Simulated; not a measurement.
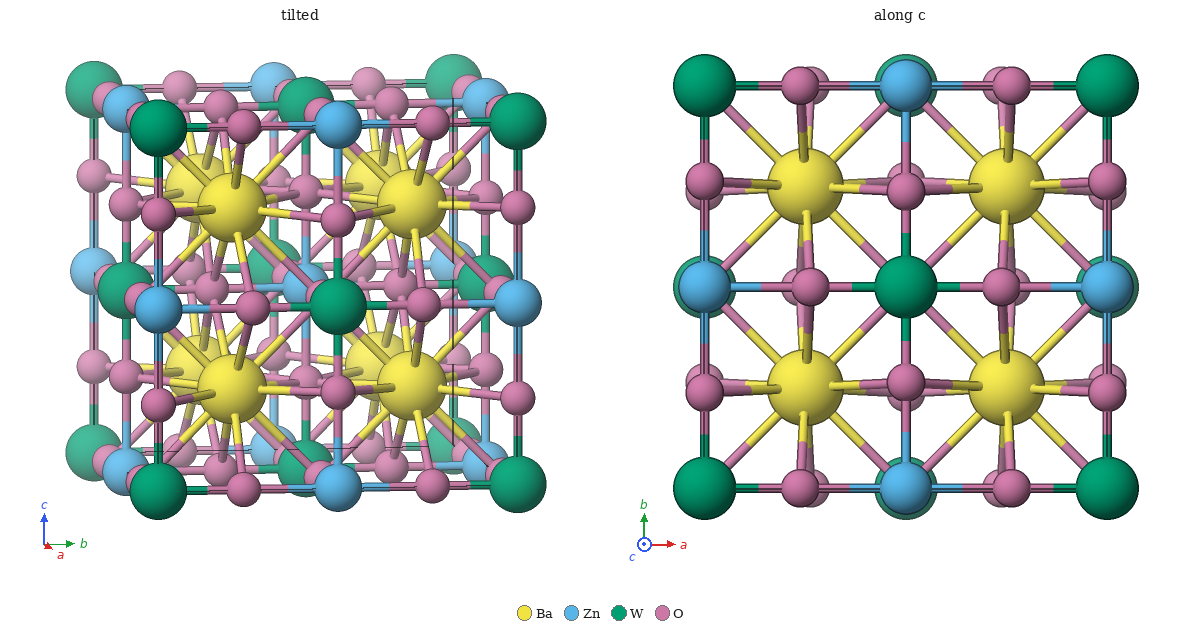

Drawn in the ball-and-stick manner and seen slightly off an axis and along the c axis. The lines enclose the conventional unit cell; boundary atoms appear with their images.

Ba2ZnWO6, double perovskite (elpasolite, K₂NaAlF₆ type), space group Fm-3m (No. 225), a = 8.126 Å, b = 8.126 Å, c = 8.126 Å, α = 90.00°, β = 90.00°, γ = 90.00°. The initial geometry was a structure as deposited in the Crystallography Open Database. Earlier steps of the study, as a rule a relaxation of our own, may have changed the cell and positions, so they can lie some per cent off the listed ones. The program was used for an electronic-structure calculation on it.

This one geometry was computed with an electronic-structure code (DFT, plane waves, PAW) at five levels of theory: PBE0, r2SCAN, HSE06, PBE and PBE with spin-orbit coupling. It was relaxed beforehand with r2SCAN.

> Which level gives the highest pressure at this volume, and what does that say about its equilibrium volume?

Highest: PBE (4.1 GPa) and PBE with spin-orbit coupling (4.0 GPa), which points to the largest equilibrium volume. Lowest, with the smallest volume: PBE0 (-1.3 GPa) and HSE06 (-1.3 GPa). Levels within 0.5 GPa of each other can't be told apart.

> How does the band gap change with the level of theory?

PBE with spin-orbit coupling: a gap of 3.02 eV, indirect; PBE: a gap of 3.09 eV, indirect; r2SCAN: a gap of 3.43 eV, indirect; HSE06: a gap of 4.51 eV, indirect; PBE0: a gap of 5.27 eV, indirect.

> Collect the results in a table.

| level | cutoff (eV) | k-mesh of the run's cell | gap (eV) | pressure (GPa) |
| --- | --- | --- | --- | --- |
| PBE0 | 420 | 4×4×4 | 5.27 | -1.3 |
| r2SCAN | 500 | 6×6×6 | 3.43 | 0.0 |
| HSE06 | 420 | 4×4×4 | 4.51 | -1.3 |
| PBE | 420 | 6×6×6 | 3.09 | 4.1 |
| PBE with spin-orbit coupling | 420 | 6×6×6 | 3.02 | 4.0 |

Gaps are taken on the k-mesh or band path of each run.

Timing: 5 timed runs behind this (inputs of 10 atoms) took 5.7 to 65 s of wall time each (median 9.3 s), on 2 threads of AMD EPYC 7R13 (Zen 3), plus one NVIDIA H100 GPU for 3 of the runs. Of these: PBE band structure, 5.7 s on 2 threads; r2SCAN single point, 6.9 s on 2 threads; PBE0 single point, 55 s on one NVIDIA H100 GPU, with 2 threads; HSE06 single point, 65 s on one NVIDIA H100 GPU, with 2 threads. The times give a sense of scale, and aren't a controlled comparison. The hosts were shared, and the program was a development build.
